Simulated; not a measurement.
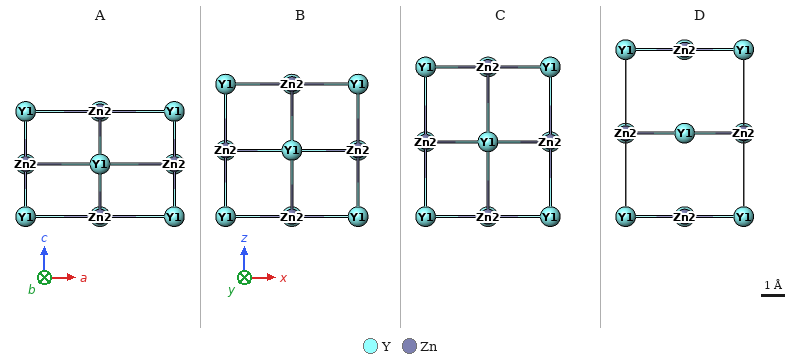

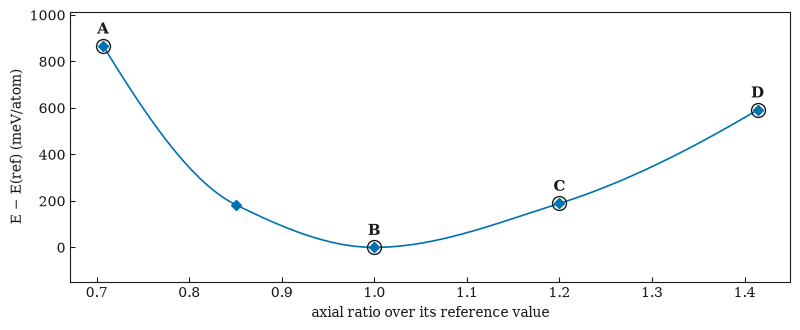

Crystalline YZn (Fm-3m): the ratio of the cell's length along z to its lengths across, counted as 1 for the reference, is changed at fixed volume (a tetragonal or Bain path), with the atoms kept at their fractional coordinates. x, y and z are the Cartesian axes of the input. The lettered frames are marked on the plot. The picture is a ball-and-stick view of the conventional cell (4 times the calculation's cell), seen along the b axis. Lengths and directions refer to the drawn axes.

The calculation used DFT PBEsol, scalar-relativistic, plane waves, PAW. (plane-wave cutoff 420 eV; k-point mesh 16 × 16 × 16; occupations gaussian; smearing width 0.15 eV; no spin polarisation). Energies (free energies at the smearing named) are counted from the cell as listed in its source, which wasn't relaxed.

Read off the main features of the energy profile.

Answer. Of the computed points the lowest is at the relative ratio 1.00, 0 meV/atom. The end points stand at 867 meV/atom (0.707) and 591 meV/atom (1.414). The unrelaxed reference is under a pressure of −2.6 GPa. The distortion takes the space group from Fm-3m to I4/mmm. At the relative ratio 1.414 the cell of the drawing goes a 5.926 → 5.280 Å, b 5.926 → 5.280 Å, c 5.926 → 7.466 Å.

The computed points:

| axial ratio over its reference value | E − E(ref) (meV/atom) |
| --- | --- |
| 0.707 | 867 |
| 0.850 | 184 |
| 1.000 | 0 |
| 1.200 | 189 |
| 1.414 | 591 |

Time and hardware: 5 of the runs behind this (PBEsol single point; inputs of 2 atoms) took 5.1 to 14 s of wall time each (median 12 s), on one thread (processor not recorded). The program was a development build.
